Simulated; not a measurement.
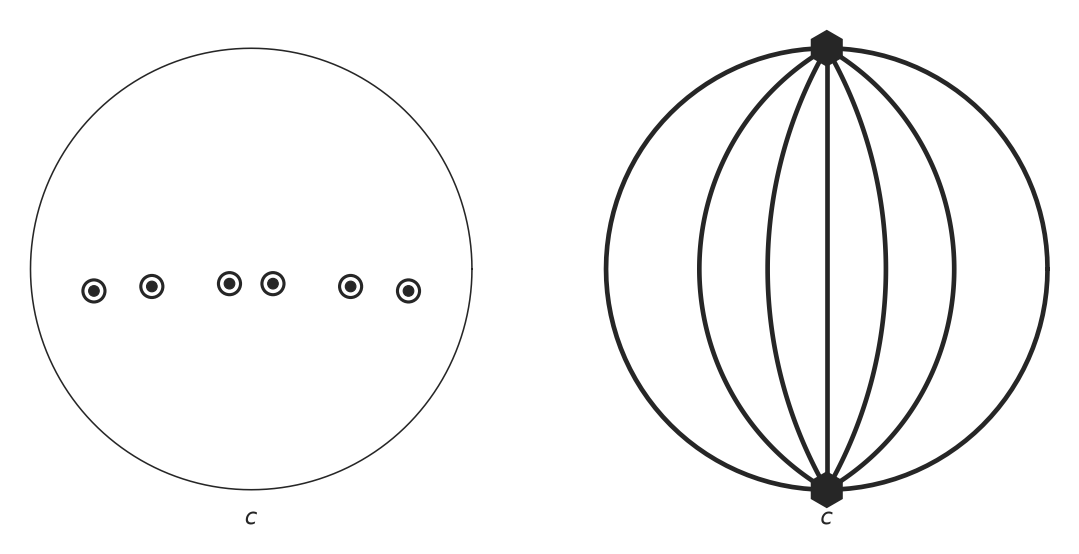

Stereographic projection: filled dots lie in the upper hemisphere, open rings in the lower; heavy lines are mirror planes (a heavy rim: a mirror in the plane of the page); lens, triangle, square and hexagon are 2-, 3-, 4- and 6-fold axes, a lens in an open square is −4, a triangle in an open hexagon −6; thin dashed diameters join the ends of axes that lie in the page; a small open circle marks inversion. The b axis points at the viewer. Left: one general form; right: the symmetry elements. Computed from the symmetry operations of a computed or model structure of composition ZnSe.

Question: Name the crystal class.

Answer: 6mm (C6v), order 12, hexagonal system: one sixfold axis, six mirror planes.

Question: Can such a crystal be piezoelectric, pyroelectric or chiral?

Answer: It is not centrosymmetric; polar, so pyroelectricity and piezoelectricity are allowed; it is not chiral.

The run behind this (4 atoms in its input) took 75 s of wall time on one thread of Intel Xeon 6975P-C (Granite Rapids), with a peak memory of 0.63 GiB. The host was shared, and the program was a development build.
